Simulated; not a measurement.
## Run report: InMo₁₇S₃₆, single-point calculation (part 2 of 2)

Continued. System: InMo₁₇S₃₆ (defect cell, 54 atoms in the cell). Method: DFT PBE, scalar-relativistic, plane waves, PAW, spin-polarised; cutoff 420 eV, 3×3×1 k-mesh, Gaussian smearing of 0.05 eV, collinear spins. The structure derives from a Materials Project entry.

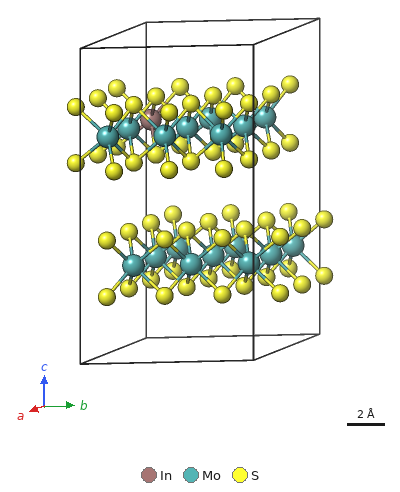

The structure as given in the input (ball-and-stick view of the cell of the calculation, with the vacuum cut short, seen slightly off an axis; bonded neighbours outside the cell are drawn too). An atom can appear more than once, as a periodic image.

**What the program printed, continued**
```
  k-point 0 ↑: bands = ["-57.8519", "-57.8278", "-57.8277", "-57.8276", "-57.8164", "-57.8162", "-57.8062", "-57.7504", "-57.7179", "-57.6902", "-57.6902", "-57.6902", "-57.6901", "-57.6901", "-57.6901", "-57.6762", "-57.6762", "-32.1461", "-32.1359", "-32.1358", "-32.0923", "-32.0921", "-32.0357", "-32.0355", "-32.0275", "-31.9562", "-31.9296", "-31.9260", "-31.9260", "-31.9260", "-31.9259", "-31.9259", "-31.9259", "-31.9255", "-31.9254", "-31.9159", "-31.9157", "-31.8998", "-31.8996", "-31.8995",
      "-31.8994", "-31.8871", "-31.8830", "-31.8830", "-31.8772", "-31.8593", "-31.8530", "-31.8217", "-31.8214", "-31.7974", "-31.7974", "-31.7974", "-31.7973", "-31.7973", "-31.7973", "-31.7857", "-31.7813", "-31.7812", "-31.7694", "-31.7694", "-31.7121", "-31.7121", "-31.7121", "-31.7120", "-31.7120", "-31.7119", "-31.6479", "-31.6479", "-11.0019", "-10.9220", "-10.8696", "-10.8691", "-10.8399", "-10.8397", "-10.5723", "-9.7591", "-9.7541", "-9.7421", "-9.7417", "-9.6226",
      "-9.6217", "-9.6216", "-9.6214", "-9.6214", "-9.6208", "-9.6171", "-9.5384", "-9.5380", "-9.3241", "-9.2711", "-9.2587", "-9.2582", "-9.0918", "-9.0912", "-9.0911", "-9.0906", "-9.0906", "-9.0897", "-9.0369", "-9.0369", "-8.8221", "-8.7990", "-8.7989", "-8.7191", "-8.7190", "-8.6443", "-8.6443", "-8.2832", "-8.2828", "-2.9976", "-2.4466", "-2.3393", "-2.2292", "-2.2292", "-2.2084", "-2.2082", "-2.1575", "-2.1572", "-2.0648", "-2.0645",
      "-2.0645", "-2.0639", "-2.0629", "-2.0629", "-1.9181", "-1.8313", "-1.8310", "-1.6826", "-1.6661", "-1.4151", "-1.4151", "-1.2112", "-1.1582", "-1.1581", "-1.0349", "-1.0132", "-1.0130", "-1.0093", "-1.0090", "-1.0088", "-0.9988", "-0.9978", "-0.9827", "-0.9258", "-0.8973", "-0.8972", "-0.8913", "-0.8910", "-0.8464", "-0.8461", "-0.7967", "-0.7965", "-0.7300", "-0.7288", "-0.7264", "-0.7264", "-0.7177", "-0.7176", "-0.3889", "-0.3885",
      "-0.2687", "-0.2686", "-0.0895", "-0.0653", "0.0664", "0.1882", "0.1886", "0.2795", "0.2928", "0.2928", "0.3152", "0.3152", "0.3153", "0.3156", "0.3158", "0.3159", "0.5481", "0.5481", "0.5601", "0.7179", "0.7183", "0.7873", "0.7876", "1.0132", "1.0132", "1.0360", "1.1596", "1.1598", "1.3022", "1.3982", "1.4432", "1.4436", "1.4733", "1.4737", "1.5361", "1.5478", "1.5553", "1.5553", "1.5670", "1.5671",
      "1.5959", "1.6518", "1.6518", "1.7013", "1.7019", "1.7185", "1.7869", "1.7869", "1.7873", "1.7873", "1.7874", "1.7875", "1.7964", "1.7966", "1.9011", "1.9637", "2.0636", "2.0640", "2.1921", "2.1930", "2.1931", "2.1936", "2.1941", "2.1941", "2.5310", "2.5318", "2.7131", "3.1320", "3.1321", "3.1428", "3.1433", "3.1463", "3.2923", "3.6766", "3.6772", "4.6821", "4.8122", "4.8122", "4.9817", "4.9872",
      "5.2430", "5.2434", "5.3297", "5.3306", "5.3553", "5.3607", "5.3608", "5.3613", "5.3615", "5.3617", "5.3617", "5.3798", "5.3803", "5.4887"]
  k-point 1 ↑: bands = ["-57.8499", "-57.8342", "-57.8287", "-57.8246", "-57.8149", "-57.8134", "-57.8080", "-57.7504", "-57.7136", "-57.7026", "-57.6942", "-57.6942", "-57.6839", "-57.6839", "-57.6819", "-57.6784", "-57.6783", "-32.1826", "-32.1545", "-32.1332", "-32.1002", "-32.0908", "-32.0189", "-32.0052", "-32.0008", "-31.9699", "-31.9661", "-31.9661", "-31.9616", "-31.9615", "-31.9495", "-31.9490", "-31.9289", "-31.9189", "-31.8982", "-31.8978", "-31.8924", "-31.8815", "-31.8813", "-31.8811",
      "-31.8733", "-31.8733", "-31.8599", "-31.8444", "-31.8327", "-31.8312", "-31.8224", "-31.8200", "-31.8199", "-31.8059", "-31.8056", "-31.8056", "-31.8026", "-31.7937", "-31.7848", "-31.7848", "-31.7809", "-31.7786", "-31.7738", "-31.7737", "-31.7478", "-31.7478", "-31.7306", "-31.7157", "-31.7157", "-31.6921", "-31.6833", "-31.6579", "-10.9070", "-10.8709", "-10.8690", "-10.8368", "-10.7611", "-10.7417", "-10.5724", "-10.2952", "-10.2548", "-9.8951", "-9.8429", "-9.8419",
      "-9.7879", "-9.6850", "-9.5440", "-9.4384", "-9.3446", "-9.2950", "-9.2825", "-9.2698", "-9.2644", "-9.2634", "-9.1823", "-9.1747", "-9.1720", "-9.1362", "-9.0770", "-9.0567", "-9.0174", "-8.9427", "-8.9425", "-8.9334", "-8.9333", "-8.9040", "-8.7949", "-8.7882", "-8.7880", "-8.7497", "-8.6985", "-8.2971", "-8.2454", "-3.1104", "-2.5226", "-2.4956", "-2.3411", "-2.2566", "-2.2048", "-2.2026", "-2.1984", "-2.1437", "-2.1190", "-2.0133",
      "-1.9780", "-1.9775", "-1.9484", "-1.9451", "-1.9423", "-1.9025", "-1.8442", "-1.8063", "-1.8011", "-1.6462", "-1.6429", "-1.5366", "-1.4624", "-1.4327", "-1.4315", "-1.4057", "-1.3303", "-1.1167", "-0.8881", "-0.8559", "-0.8533", "-0.7650", "-0.7520", "-0.7000", "-0.6990", "-0.6812", "-0.6795", "-0.6465", "-0.6412", "-0.6352", "-0.6323", "-0.6101", "-0.6045", "-0.5877", "-0.5354", "-0.4247", "-0.2996", "-0.2564", "-0.2358", "-0.1765",
      "-0.1240", "-0.0708", "-0.0150", "-0.0121", "0.0167", "0.0224", "0.0359", "0.0598", "0.0697", "0.1138", "0.1160", "0.1488", "0.1638", "0.1850", "0.2263", "0.2273", "0.4644", "0.5463", "0.5542", "0.7003", "0.7351", "0.7610", "0.8170", "0.9912", "1.0086", "1.0963", "1.1088", "1.1846", "1.2234", "1.2530", "1.2928", "1.2929", "1.2954", "1.2958", "1.3021", "1.3182", "1.3226", "1.3240", "1.3551", "1.3771",
      "1.4318", "1.5302", "1.5331", "1.5658", "1.6983", "1.7099", "1.7685", "1.9043", "1.9080", "1.9776", "1.9977", "2.0048", "2.0967", "2.1323", "2.1420", "2.1987", "2.2650", "2.3224", "2.3449", "2.3451", "2.4449", "2.4957", "2.4969", "2.5001", "2.5288", "2.5905", "2.7265", "2.7341", "2.8429", "2.8431", "3.0722", "3.0852", "3.2849", "3.4708", "3.7502", "4.8746", "4.9644", "5.0119", "5.1243", "5.1404",
      "5.1538", "5.1798", "5.1798", "5.2890", "5.3258", "5.3508", "5.3619", "5.3725", "5.3799", "5.4276", "5.4410", "5.4596", "5.5823", "5.5861"]
  k-point 2 ↑: bands = ["-57.8499", "-57.8343", "-57.8288", "-57.8244", "-57.8151", "-57.8133", "-57.8081", "-57.7504", "-57.7136", "-57.7026", "-57.6942", "-57.6942", "-57.6839", "-57.6839", "-57.6819", "-57.6784", "-57.6783", "-32.1824", "-32.1545", "-32.1335", "-32.1002", "-32.0910", "-32.0186", "-32.0052", "-32.0008", "-31.9697", "-31.9661", "-31.9661", "-31.9616", "-31.9615", "-31.9495", "-31.9491", "-31.9289", "-31.9190", "-31.8981", "-31.8978", "-31.8923", "-31.8816", "-31.8813", "-31.8812",
      "-31.8733", "-31.8733", "-31.8598", "-31.8444", "-31.8325", "-31.8314", "-31.8224", "-31.8200", "-31.8199", "-31.8060", "-31.8056", "-31.8056", "-31.8026", "-31.7936", "-31.7848", "-31.7848", "-31.7809", "-31.7786", "-31.7738", "-31.7737", "-31.7478", "-31.7478", "-31.7306", "-31.7157", "-31.7157", "-31.6921", "-31.6833", "-31.6579", "-10.9070", "-10.8707", "-10.8692", "-10.8366", "-10.7612", "-10.7417", "-10.5724", "-10.2953", "-10.2549", "-9.8949", "-9.8429", "-9.8419",
      "-9.7879", "-9.6850", "-9.5440", "-9.4386", "-9.3446", "-9.2951", "-9.2824", "-9.2697", "-9.2644", "-9.2633", "-9.1822", "-9.1747", "-9.1720", "-9.1362", "-9.0772", "-9.0567", "-9.0174", "-8.9427", "-8.9425", "-8.9334", "-8.9333", "-8.9040", "-8.7948", "-8.7882", "-8.7880", "-8.7498", "-8.6984", "-8.2974", "-8.2452", "-3.1102", "-2.5227", "-2.4959", "-2.3410", "-2.2566", "-2.2048", "-2.2026", "-2.1984", "-2.1434", "-2.1192", "-2.0132",
      "-1.9780", "-1.9775", "-1.9485", "-1.9452", "-1.9423", "-1.9025", "-1.8442", "-1.8063", "-1.8011", "-1.6461", "-1.6430", "-1.5365", "-1.4624", "-1.4327", "-1.4315", "-1.4057", "-1.3304", "-1.1168", "-0.8881", "-0.8560", "-0.8532", "-0.7650", "-0.7521", "-0.7000", "-0.6989", "-0.6812", "-0.6799", "-0.6463", "-0.6411", "-0.6353", "-0.6323", "-0.6097", "-0.6046", "-0.5873", "-0.5355", "-0.4246", "-0.2999", "-0.2565", "-0.2359", "-0.1764",
      "-0.1242", "-0.0708", "-0.0150", "-0.0121", "0.0174", "0.0221", "0.0359", "0.0597", "0.0698", "0.1139", "0.1160", "0.1485", "0.1638", "0.1849", "0.2263", "0.2273", "0.4647", "0.5453", "0.5552", "0.7002", "0.7351", "0.7610", "0.8170", "0.9911", "1.0085", "1.0966", "1.1090", "1.1846", "1.2234", "1.2526", "1.2928", "1.2929", "1.2954", "1.2958", "1.3023", "1.3182", "1.3226", "1.3240", "1.3554", "1.3771",
      "1.4317", "1.5303", "1.5331", "1.5659", "1.6983", "1.7093", "1.7689", "1.9039", "1.9080", "1.9777", "1.9977", "2.0047", "2.0967", "2.1323", "2.1421", "2.1989", "2.2650", "2.3227", "2.3449", "2.3451", "2.4449", "2.4958", "2.4969", "2.5002", "2.5284", "2.5905", "2.7265", "2.7344", "2.8429", "2.8431", "3.0722", "3.0851", "3.2853", "3.4704", "3.7504", "4.8744", "4.9640", "5.0118", "5.1246", "5.1404",
      "5.1539", "5.1798", "5.1799", "5.2886", "5.3260", "5.3508", "5.3618", "5.3725", "5.3800", "5.4272", "5.4412", "5.4596", "5.5820", "5.5861"]
  k-point 4 ↓: bands = ["-57.8313", "-57.7860", "-57.7753", "-57.7744", "-57.7610", "-57.7590", "-57.7538", "-57.7468", "-57.7136", "-57.7026", "-57.6942", "-57.6942", "-57.6839", "-57.6839", "-57.6819", "-57.6783", "-57.6783", "-32.1218", "-32.1025", "-32.0855", "-32.0418", "-32.0170", "-32.0052", "-31.9690", "-31.9661", "-31.9661", "-31.9615", "-31.9615", "-31.9508", "-31.9260", "-31.9170", "-31.8966", "-31.8858", "-31.8733", "-31.8732", "-31.8674", "-31.8634", "-31.8518", "-31.8491", "-31.8444",
      "-31.8426", "-31.8406", "-31.8295", "-31.8269", "-31.8224", "-31.8199", "-31.8199", "-31.8056", "-31.8056", "-31.8026", "-31.8024", "-31.7953", "-31.7848", "-31.7848", "-31.7809", "-31.7737", "-31.7737", "-31.7605", "-31.7482", "-31.7478", "-31.7478", "-31.7306", "-31.7239", "-31.7157", "-31.7157", "-31.6920", "-31.6833", "-31.6579", "-10.9001", "-10.8676", "-10.8665", "-10.8304", "-10.7546", "-10.7410", "-10.5704", "-10.2883", "-10.2547", "-9.8879", "-9.8429", "-9.8418",
      "-9.7779", "-9.6820", "-9.5440", "-9.4339", "-9.3446", "-9.2890", "-9.2765", "-9.2679", "-9.2643", "-9.2629", "-9.1784", "-9.1747", "-9.1683", "-9.1361", "-9.0720", "-9.0473", "-9.0109", "-8.9427", "-8.9425", "-8.9334", "-8.9333", "-8.9040", "-8.7882", "-8.7881", "-8.7819", "-8.7369", "-8.6847", "-8.2832", "-8.2311", "-3.0760", "-2.5220", "-2.4771", "-2.3203", "-2.2530", "-2.2035", "-2.2025", "-2.1824", "-2.1198", "-2.1016", "-2.0009",
      "-1.9779", "-1.9774", "-1.9460", "-1.9451", "-1.9346", "-1.8866", "-1.8410", "-1.8061", "-1.8003", "-1.6351", "-1.6272", "-1.5364", "-1.4495", "-1.4321", "-1.4315", "-1.3931", "-1.3203", "-1.0971", "-0.8754", "-0.8450", "-0.8356", "-0.7503", "-0.7361", "-0.6996", "-0.6980", "-0.6794", "-0.6744", "-0.6403", "-0.6391", "-0.6339", "-0.6310", "-0.6055", "-0.5998", "-0.5590", "-0.5349", "-0.3986", "-0.2883", "-0.2452", "-0.2205", "-0.1750",
      "-0.1086", "-0.0599", "-0.0141", "-0.0115", "0.0308", "0.0359", "0.0405", "0.0604", "0.0739", "0.1144", "0.1163", "0.1637", "0.1733", "0.1975", "0.2264", "0.2282", "0.4760", "0.5627", "0.5695", "0.7032", "0.7351", "0.7885", "0.8170", "1.0046", "1.0164", "1.1231", "1.1256", "1.1965", "1.2234", "1.2791", "1.2929", "1.2929", "1.2957", "1.2959", "1.3186", "1.3231", "1.3240", "1.3380", "1.3669", "1.3771",
      "1.4438", "1.5306", "1.5335", "1.5786", "1.7088", "1.7326", "1.7749", "1.9116", "1.9123", "1.9798", "1.9985", "2.0066", "2.0983", "2.1331", "2.1652", "2.2303", "2.2914", "2.3419", "2.3451", "2.3510", "2.4451", "2.4968", "2.4970", "2.5222", "2.5530", "2.5914", "2.7459", "2.7609", "2.8429", "2.8432", "3.0742", "3.1141", "3.3820", "3.5881", "3.8631", "4.9724", "4.9932", "5.0517", "5.1437", "5.1490",
      "5.1768", "5.1801", "5.1932", "5.3122", "5.3351", "5.3613", "5.3723", "5.3729", "5.3989", "5.4626", "5.4762", "5.5392", "5.5863", "5.5938"]
--- Löwdin populations: 54 sites ---
  site symbol       q [e]    m [muB]
     0     In     12.7262     0.0022
     1     Mo     13.6175     0.0962
     2     Mo     13.6175     0.0975
     3     Mo     13.6175     0.0970
     4     Mo     13.6176     0.0962
     5     Mo     13.6525     0.0187
     6     Mo     13.6174     0.0968
     7     Mo     13.6807    -0.0002
     8     Mo     13.6175     0.0973
     9     Mo     13.6633     0.0000
    10     Mo     13.6635     0.0000
    11     Mo     13.6633     0.0000
    12     Mo     13.6633     0.0000
    13     Mo     13.6634     0.0000
    14     Mo     13.6634     0.0000
    15     Mo     13.6635     0.0000
    16     Mo     13.6635     0.0000
    17     Mo     13.6634     0.0000
    18      S      6.1529     0.0184
    19      S      6.0177    -0.0016
    20      S      6.1527     0.0184
    21      S      6.1537     0.0184
    22      S      6.0722     0.0048
    23      S      6.0722     0.0047
    24      S      6.0174    -0.0015
    25      S      6.0175    -0.0016
    26      S      6.0720     0.0047
    27      S      6.0652     0.0000
    28      S      6.0673     0.0000
    29      S      6.0673     0.0000
    30      S      6.0673     0.0000
    31      S      6.0673     0.0000
    32      S      6.0693     0.0000
    33      S      6.0673     0.0000
    34      S      6.0687     0.0000
    35      S      6.0673     0.0000
    36      S      6.1540     0.0184
    37      S      6.0178    -0.0016
    38      S      6.1542     0.0182
    39      S      6.1532     0.0185
    40      S      6.0721     0.0048
    41      S      6.0724     0.0047
    42      S      6.0180    -0.0016
    43      S      6.0179    -0.0016
    44      S      6.0726     0.0047
    45      S      6.0670    -0.0000
    46      S      6.0671     0.0000
    47      S      6.0671     0.0000
    48      S      6.0671     0.0000
    49      S      6.0671     0.0000
    50      S      6.0672    -0.0000
    51      S      6.0671     0.0000
    52      S      6.0672     0.0000
    53      S      6.0671     0.0000
  spilling = 0.007695 (of n_electrons = 467.000000)
--- Band densities, each state counted as filled ---
  window                                       electrons  max residual (eV)  cut levels
  e_range: [-0.25, 0.25]             1.888889 + 2.111111             7.6e-6           0
  e_range: [-1.2, 0]               15.444444 + 15.444444             7.7e-6           0
  e_range: [0, 1.2]                  1.222222 + 2.000000             6.5e-6           0
```

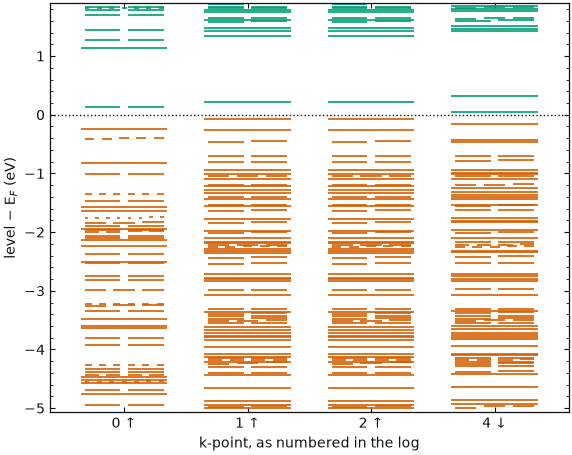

Kohn–Sham levels near the Fermi level (dotted) at the few k-points that the log prints; levels within 0.02 eV of each other stand side by side. The system is metallic on the full mesh.

Cost: the run behind this (54 atoms in its input, 3 SCF iterations) took 8 min (wall time) on 8 threads of Arm Neoverse V1, with a peak memory of 12 GiB. The command was `dft run input.yaml --threads 8 --pin off --max-ram 16384MiB --backend cpu --events-out ev --progress --plain --runs-dir out`. The host was shared, so the time is rough. The program was a development build.
